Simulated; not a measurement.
**Molecular dynamics, with input and output: TaNO (part 2 of 2)**

Continued. System: TaNO (P2₁/c, 12 atoms in the cell). Method: DFT with PBE, PAW plane waves, no spin polarisation; cutoff 420 eV, 3×3×3 k-mesh, Gaussian smearing of 0.1 eV. The structure derives from an entry of the Crystallography Open Database.

Geometry of the input (Å; fractional positions):
```
4.9676  0.0000  0.0000
0.0000  5.0274  0.0000
-0.8811  0.0000  5.1012
O  0.0630  0.3280  0.3460
O  0.9370  0.8280  0.1540
O  0.9370  0.6720  0.6540
O  0.0630  0.1720  0.8460
Ta 0.2940  0.0460  0.2150
Ta 0.7060  0.5460  0.2850
Ta 0.7060  0.9540  0.7850
Ta 0.2940  0.4540  0.7150
N  0.4420  0.7440  0.4810
N  0.5580  0.2440  0.0190
N  0.5580  0.2560  0.5190
N  0.4420  0.7560  0.9810
```

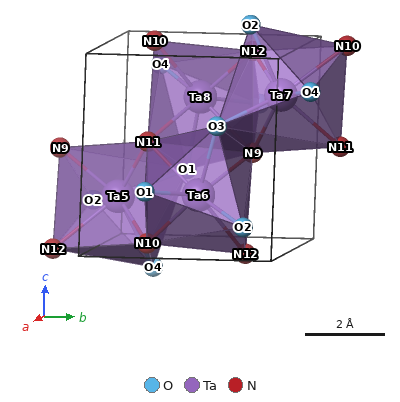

The geometry at step 16 of the log (polyhedral view of the cell of the calculation, seen slightly off an axis; polyhedra are completed across the faces of the cell; atoms are numbered from 1 in the order of the input).

### Trajectory as extended XYZ (Å, eV, eV/Å), 16 of the 31 frames kept, from step=0 to step=30
```
12
Lattice="4.9676 0.0000 0.0000 0.0000 5.0274 0.0000 -0.8811 0.0000 5.1012" Properties=species:S:1:pos:R:3:forces:R:3 step=0 time_fs=0.0 energy=-43547.55317 temperature=275.0
O     0.0081    1.6490    1.7650   -0.1328  -0.0333   0.0018
O     4.5190    4.1627    0.7856    0.1328  -0.0333  -0.0018
O     4.0784    3.3784    3.3362    0.1328   0.0333  -0.0018
O    -0.4325    0.8647    4.3156   -0.1328   0.0333   0.0018
Ta    1.2710    0.2313    1.0967   -0.0540  -0.2040   0.5342
Ta    3.2560    2.7449    1.4538    0.0540  -0.2040  -0.5342
Ta    2.8155    4.7961    4.0044    0.0540   0.2040  -0.5342
Ta    0.8305    2.2824    3.6473   -0.0540   0.2040   0.5342
N     1.7719    3.7404    2.4537   -0.1308   1.6387  -0.2055
N     2.7552    1.2267    0.0969    0.1308   1.6387   0.2055
N     2.3146    1.2870    2.6475    0.1308  -1.6387   0.2055
N     1.3313    3.8007    5.0042   -0.1308  -1.6387  -0.2055
12
Lattice="4.9676 0.0000 0.0000 0.0000 5.0274 0.0000 -0.8811 0.0000 5.1012" Properties=species:S:1:pos:R:3:forces:R:3 step=2 time_fs=2.0 energy=-43547.52816 temperature=271.1
O     0.0098    1.6600    1.7557   -0.0297  -0.1419   0.1148
O     4.5196    4.1657    0.7831    0.1187  -0.0436   0.0174
O     4.0861    3.3866    3.3343   -0.0125   0.0287  -0.0421
O    -0.4397    0.8743    4.3187    0.0395   0.0554  -0.0120
Ta    1.2709    0.2278    1.0989   -0.0145  -0.0511   0.4580
Ta    3.2564    2.7459    1.4521    0.0322  -0.1842  -0.5570
Ta    2.8151    4.7981    4.0056    0.1510   0.1564  -0.7340
Ta    0.8291    2.2793    3.6497   -0.0222   0.2897   0.4571
N     1.7581    3.7414    2.4394    0.0622   1.5539  -0.0436
N     2.7735    1.2225    0.0949   -0.1695   1.8022   0.3650
N     2.3194    1.2895    2.6529    0.0428  -1.5972   0.0555
N     1.3335    3.8128    4.9926   -0.1979  -1.8683  -0.0793
12
Lattice="4.9676 0.0000 0.0000 0.0000 5.0274 0.0000 -0.8811 0.0000 5.1012" Properties=species:S:1:pos:R:3:forces:R:3 step=4 time_fs=4.0 energy=-43547.51050 temperature=270.1
O     0.0137    1.6726    1.7462    0.0647  -0.2554   0.2226
O     4.5220    4.1692    0.7821    0.0610  -0.0655   0.0286
O     4.0952    3.3947    3.3328   -0.1708   0.0238  -0.0750
O    -0.4466    0.8837    4.3212    0.2288   0.0767  -0.0246
Ta    1.2703    0.2245    1.1008    0.0606   0.0941   0.3592
Ta    3.2570    2.7469    1.4512    0.0190  -0.1583  -0.5529
Ta    2.8154    4.8002    4.0072    0.2546   0.0855  -0.9024
Ta    0.8282    2.2753    3.6526    0.0271   0.3811   0.3429
N     1.7458    3.7462    2.4259    0.2532   1.3544   0.1147
N     2.7931    1.2227    0.0938   -0.4806   1.8575   0.5081
N     2.3253    1.2864    2.6593   -0.0558  -1.4219  -0.1235
N     1.3358    3.8203    4.9795   -0.2617  -1.9721   0.1023
12
Lattice="4.9676 0.0000 0.0000 0.0000 5.0274 0.0000 -0.8811 0.0000 5.1012" Properties=species:S:1:pos:R:3:forces:R:3 step=6 time_fs=6.0 energy=-43547.50762 temperature=268.1
O     0.0189    1.6859    1.7368    0.1541  -0.3688   0.3232
O     4.5255    4.1738    0.7835   -0.0440  -0.0938   0.0252
O     4.1048    3.4021    3.3328   -0.3523   0.0295  -0.0960
O    -0.4538    0.8914    4.3242    0.4390   0.1122  -0.0536
Ta    1.2700    0.2216    1.1027    0.1352   0.2397   0.2342
Ta    3.2578    2.7476    1.4507    0.0131  -0.1133  -0.5066
Ta    2.8161    4.8023    4.0094    0.3270   0.0058  -1.0011
Ta    0.8278    2.2723    3.6555    0.0684   0.4326   0.1977
N     1.7333    3.7539    2.4143    0.4632   1.0751   0.2835
N     2.8115    1.2304    0.0935   -0.7549   1.7194   0.5715
N     2.3326    1.2794    2.6640   -0.1719  -1.1639  -0.2683
N     1.3371    3.8202    4.9680   -0.2770  -1.8745   0.2905
12
Lattice="4.9676 0.0000 0.0000 0.0000 5.0274 0.0000 -0.8811 0.0000 5.1012" Properties=species:S:1:pos:R:3:forces:R:3 step=8 time_fs=8.0 energy=-43547.50573 temperature=314.2
O     0.0246    1.6997    1.7270    0.2425  -0.4854   0.4161
O     4.5288    4.1796    0.7886   -0.1808  -0.1177  -0.0278
O     4.1151    3.4083    3.3319   -0.5672   0.0633  -0.0775
O    -0.4605    0.8979    4.3264    0.6417   0.1354  -0.0871
Ta    1.2696    0.2187    1.1044    0.1930   0.4103   0.1008
Ta    3.2587    2.7483    1.4501    0.0102  -0.0649  -0.4117
Ta    2.8170    4.8042    4.0117    0.3596  -0.0828  -1.0264
Ta    0.8279    2.2694    3.6587    0.0943   0.4578   0.0231
N     1.7191    3.7646    2.4025    0.7023   0.7136   0.5159
N     2.8293    1.2424    0.0959   -0.9876   1.4252   0.5352
N     2.3393    1.2695    2.6686   -0.2805  -0.8469  -0.3917
N     1.3371    3.8127    4.9596   -0.2274  -1.6079   0.4311
12
Lattice="4.9676 0.0000 0.0000 0.0000 5.0274 0.0000 -0.8811 0.0000 5.1012" Properties=species:S:1:pos:R:3:forces:R:3 step=10 time_fs=10.0 energy=-43547.49386 temperature=295.8
O     0.0300    1.7130    1.7189    0.3276  -0.5986   0.4758
O     4.5333    4.1865    0.7931   -0.3470  -0.1503  -0.0843
O     4.1252    3.4150    3.3310   -0.7790   0.1061  -0.0507
O    -0.4677    0.9048    4.3252    0.8378   0.1408  -0.0860
Ta    1.2692    0.2153    1.1067    0.2391   0.5968  -0.0634
Ta    3.2599    2.7487    1.4492    0.0194   0.0061  -0.2819
Ta    2.8183    4.8065    4.0135    0.3434  -0.1853  -0.9850
Ta    0.8281    2.2665    3.6615    0.1040   0.4690  -0.1546
N     1.7062    3.7759    2.3918    0.9278   0.3388   0.7686
N     2.8443    1.2586    0.1010   -1.1667   0.9741   0.3957
N     2.3451    1.2588    2.6722   -0.3806  -0.5216  -0.4795
N     1.3368    3.7984    4.9536   -0.1258  -1.1759   0.5452
12
Lattice="4.9676 0.0000 0.0000 0.0000 5.0274 0.0000 -0.8811 0.0000 5.1012" Properties=species:S:1:pos:R:3:forces:R:3 step=12 time_fs=12.0 energy=-43547.46294 temperature=311.5
O     0.0361    1.7241    1.7131    0.3643  -0.6656   0.5176
O     4.5377    4.1935    0.7975   -0.4984  -0.1854  -0.1293
O     4.1340    3.4223    3.3317   -0.9458   0.1270  -0.0374
O    -0.4737    0.9116    4.3235    0.9992   0.1416  -0.0810
Ta    1.2694    0.2123    1.1098    0.2818   0.7881  -0.2598
Ta    3.2618    2.7494    1.4482    0.0270   0.0891  -0.1312
Ta    2.8209    4.8089    4.0152    0.2862  -0.2723  -0.9161
Ta    0.8280    2.2632    3.6642    0.1224   0.4792  -0.3209
N     1.6964    3.7900    2.3842    1.1210  -0.0837   1.0053
N     2.8576    1.2759    0.1074   -1.2993   0.4786   0.1909
N     2.3485    1.2481    2.6730   -0.4381  -0.1903  -0.4951
N     1.3374    3.7824    4.9486   -0.0202  -0.7062   0.6568
12
Lattice="4.9676 0.0000 0.0000 0.0000 5.0274 0.0000 -0.8811 0.0000 5.1012" Properties=species:S:1:pos:R:3:forces:R:3 step=14 time_fs=14.0 energy=-43547.41274 temperature=292.3
O     0.0445    1.7345    1.7092    0.3466  -0.7173   0.5267
O     4.5397    4.2005    0.8008   -0.5954  -0.1937  -0.1602
O     4.1424    3.4293    3.3329   -1.0982   0.1611  -0.0216
O    -0.4786    0.9201    4.3208    1.1048   0.1013  -0.0514
Ta    1.2701    0.2098    1.1133    0.3141   0.9641  -0.4655
Ta    3.2638    2.7504    1.4471    0.0417   0.1888   0.0481
Ta    2.8244    4.8106    4.0168    0.1921  -0.3354  -0.8273
Ta    0.8276    2.2606    3.6664    0.1578   0.4654  -0.4834
N     1.6887    3.8022    2.3784    1.2848  -0.4599   1.2142
N     2.8677    1.2980    0.1150   -1.3743  -0.1465  -0.0901
N     2.3503    1.2365    2.6719   -0.4594   0.1112  -0.4538
N     1.3386    3.7639    4.9447    0.0854  -0.1392   0.7643
12
Lattice="4.9676 0.0000 0.0000 0.0000 5.0274 0.0000 -0.8811 0.0000 5.1012" Properties=species:S:1:pos:R:3:forces:R:3 step=16 time_fs=16.0 energy=-43547.35634 temperature=271.8
O     0.0556    1.7435    1.7086    0.2635  -0.7533   0.4906
O     4.5406    4.2062    0.8011   -0.6239  -0.1790  -0.1494
O     4.1472    3.4349    3.3338   -1.1671   0.1921   0.0026
O    -0.4822    0.9281    4.3177    1.1547   0.0422  -0.0066
Ta    1.2712    0.2076    1.1164    0.3541   1.1013  -0.6232
Ta    3.2660    2.7516    1.4461    0.0654   0.2949   0.2555
Ta    2.8287    4.8118    4.0187    0.0656  -0.3885  -0.7573
Ta    0.8269    2.2580    3.6682    0.2091   0.4643  -0.6287
N     1.6867    3.8109    2.3755    1.3568  -0.7265   1.3676
N     2.8726    1.3226    0.1215   -1.3874  -0.8352  -0.3754
N     2.3502    1.2258    2.6704   -0.4404   0.3401  -0.3854
N     1.3419    3.7451    4.9444    0.1496   0.4478   0.8098
12
Lattice="4.9676 0.0000 0.0000 0.0000 5.0274 0.0000 -0.8811 0.0000 5.1012" Properties=species:S:1:pos:R:3:forces:R:3 step=18 time_fs=18.0 energy=-43547.30128 temperature=232.2
O     0.0691    1.7509    1.7114    0.1232  -0.7829   0.4025
O     4.5392    4.2100    0.8009   -0.5742  -0.1336  -0.1207
O     4.1493    3.4396    3.3345   -1.1633   0.2093   0.0313
O    -0.4843    0.9344    4.3156    1.1570  -0.0298   0.0498
Ta    1.2719    0.2053    1.1196    0.4076   1.1815  -0.7149
Ta    3.2677    2.7529    1.4447    0.1095   0.3850   0.4983
Ta    2.8329    4.8125    4.0202   -0.0581  -0.4492  -0.6928
Ta    0.8266    2.2554    3.6694    0.2434   0.4726  -0.7306
N     1.6899    3.8159    2.3770    1.3482  -0.8520   1.4118
N     2.8726    1.3457    0.1263   -1.3573  -1.5168  -0.5982
N     2.3496    1.2180    2.6710   -0.3940   0.4781  -0.3580
N     1.3472    3.7255    4.9471    0.1578   1.0378   0.8216
12
Lattice="4.9676 0.0000 0.0000 0.0000 5.0274 0.0000 -0.8811 0.0000 5.1012" Properties=species:S:1:pos:R:3:forces:R:3 step=20 time_fs=20.0 energy=-43547.26507 temperature=217.8
O     0.0819    1.7556    1.7160   -0.0347  -0.7765   0.2947
O     4.5344    4.2151    0.8000   -0.4444  -0.0979  -0.0566
O     4.1487    3.4458    3.3361   -1.0606   0.1693   0.0458
O    -0.4828    0.9391    4.3128    1.0930  -0.1094   0.1130
Ta    1.2724    0.2031    1.1223    0.4783   1.1922  -0.7334
Ta    3.2692    2.7545    1.4433    0.1619   0.4400   0.7360
Ta    2.8368    4.8130    4.0216   -0.1907  -0.4963  -0.6502
Ta    0.8267    2.2525    3.6699    0.2838   0.5179  -0.7884
N     1.7008    3.8180    2.3833    1.2186  -0.8405   1.3432
N     2.8707    1.3639    0.1298   -1.3151  -2.0890  -0.7714
N     2.3470    1.2125    2.6705   -0.3137   0.5379  -0.3105
N     1.3525    3.7071    4.9531    0.1237   1.5525   0.7777
12
Lattice="4.9676 0.0000 0.0000 0.0000 5.0274 0.0000 -0.8811 0.0000 5.1012" Properties=species:S:1:pos:R:3:forces:R:3 step=22 time_fs=22.0 energy=-43547.25188 temperature=200.8
O     0.0951    1.7589    1.7209   -0.2295  -0.7366   0.1799
O     4.5304    4.2207    0.7964   -0.3105  -0.0956   0.0497
O     4.1461    3.4536    3.3376   -0.8872   0.0800   0.0378
O    -0.4804    0.9442    4.3103    0.9998  -0.1869   0.1657
Ta    1.2732    0.2007    1.1243    0.5768   1.1560  -0.6998
Ta    3.2718    2.7565    1.4421    0.1796   0.4256   0.9153
Ta    2.8400    4.8136    4.0231   -0.3221  -0.5099  -0.6478
Ta    0.8270    2.2496    3.6701    0.3388   0.6053  -0.8005
N     1.7139    3.8183    2.3945    1.0493  -0.7416   1.1722
N     2.8672    1.3756    0.1291   -1.2465  -2.4415  -0.8055
N     2.3429    1.2094    2.6682   -0.1958   0.5442  -0.2589
N     1.3581    3.6936    4.9622    0.0472   1.9009   0.6920
12
Lattice="4.9676 0.0000 0.0000 0.0000 5.0274 0.0000 -0.8811 0.0000 5.1012" Properties=species:S:1:pos:R:3:forces:R:3 step=24 time_fs=24.0 energy=-43547.26050 temperature=222.0
O     0.1083    1.7613    1.7263   -0.4388  -0.6859   0.0554
O     4.5268    4.2239    0.7894   -0.1415  -0.0858   0.1995
O     4.1438    3.4615    3.3397   -0.6950  -0.0270  -0.0034
O    -0.4785    0.9492    4.3073    0.9014  -0.2555   0.2186
Ta    1.2743    0.1987    1.1259    0.6738   1.0905  -0.6522
Ta    3.2749    2.7589    1.4410    0.1682   0.3372   1.0390
Ta    2.8429    4.8147    4.0241   -0.4487  -0.5232  -0.6505
Ta    0.8273    2.2464    3.6698    0.4196   0.7467  -0.7479
N     1.7279    3.8194    2.4083    0.8701  -0.6474   0.9759
N     2.8604    1.3794    0.1262   -1.1411  -2.5674  -0.7213
N     2.3396    1.2076    2.6656   -0.0813   0.5519  -0.2201
N     1.3652    3.6845    4.9757   -0.0867   2.0660   0.5070
12
Lattice="4.9676 0.0000 0.0000 0.0000 5.0274 0.0000 -0.8811 0.0000 5.1012" Properties=species:S:1:pos:R:3:forces:R:3 step=26 time_fs=26.0 energy=-43547.29094 temperature=231.9
O     0.1203    1.7635    1.7317   -0.6513  -0.6309  -0.0684
O     4.5225    4.2266    0.7805    0.0577  -0.0815   0.3808
O     4.1422    3.4703    3.3420   -0.4895  -0.1509  -0.0690
O    -0.4759    0.9550    4.3047    0.7573  -0.3397   0.2691
Ta    1.2757    0.1974    1.1273    0.7495   0.9962  -0.5782
Ta    3.2776    2.7614    1.4407    0.1492   0.1855   1.0889
Ta    2.8451    4.8159    4.0250   -0.5516  -0.5171  -0.6547
Ta    0.8277    2.2437    3.6699    0.4971   0.9117  -0.6613
N     1.7442    3.8192    2.4244    0.6631  -0.5108   0.7291
N     2.8493    1.3753    0.1220   -0.9942  -2.4757  -0.5180
N     2.3344    1.2075    2.6639    0.0605   0.5324  -0.2048
N     1.3725    3.6796    4.9912   -0.2478   2.0808   0.2865
12
Lattice="4.9676 0.0000 0.0000 0.0000 5.0274 0.0000 -0.8811 0.0000 5.1012" Properties=species:S:1:pos:R:3:forces:R:3 step=28 time_fs=28.0 energy=-43547.33765 temperature=301.4
O     0.1304    1.7651    1.7394   -0.8498  -0.5801  -0.2170
O     4.5176    4.2293    0.7742    0.2708  -0.0646   0.5185
O     4.1417    3.4802    3.3424   -0.2791  -0.2778  -0.1148
O    -0.4697    0.9615    4.3026    0.5052  -0.4742   0.3281
Ta    1.2774    0.1965    1.1283    0.8254   0.9039  -0.4769
Ta    3.2806    2.7636    1.4412    0.0897  -0.0157   1.0680
Ta    2.8469    4.8170    4.0259   -0.6192  -0.4585  -0.6669
Ta    0.8286    2.2419    3.6695    0.5897   1.1119  -0.5392
N     1.7627    3.8188    2.4407    0.4409  -0.3528   0.4748
N     2.8344    1.3649    0.1143   -0.7814  -2.1807  -0.1859
N     2.3300    1.2106    2.6634    0.2128   0.4524  -0.2222
N     1.3788    3.6803    5.0080   -0.4050   1.9360   0.0336
12
Lattice="4.9676 0.0000 0.0000 0.0000 5.0274 0.0000 -0.8811 0.0000 5.1012" Properties=species:S:1:pos:R:3:forces:R:3 step=30 time_fs=30.0 energy=-43547.38228 temperature=330.4
O     0.1376    1.7656    1.7471   -0.9932  -0.5324  -0.3456
O     4.5139    4.2306    0.7713    0.4908  -0.0302   0.5930
O     4.1434    3.4918    3.3394   -0.0568  -0.4288  -0.1274
O    -0.4638    0.9670    4.2996    0.2652  -0.5825   0.3927
Ta    1.2801    0.1956    1.1295    0.8716   0.8189  -0.3802
Ta    3.2841    2.7655    1.4422    0.0163  -0.2331   1.0072
Ta    2.8490    4.8182    4.0265   -0.6462  -0.3765  -0.6714
Ta    0.8297    2.2403    3.6693    0.6878   1.3183  -0.4194
N     1.7838    3.8200    2.4573    0.1935  -0.2458   0.2286
N     2.8183    1.3471    0.1044   -0.5593  -1.6951   0.1988
N     2.3280    1.2155    2.6621    0.3228   0.3747  -0.2341
N     1.3869    3.6864    5.0254   -0.5925   1.6125  -0.2423
```

Time and hardware: the run behind this (12 atoms in its input) needed 2.2 min on 2 threads of Arm Neoverse V1. The command was `dft run input.yaml --threads 2 --pin off --max-ram 2560MiB --backend cpu --events-out ev --progress --plain --runs-dir out`. The host was shared, and the program was a development build.
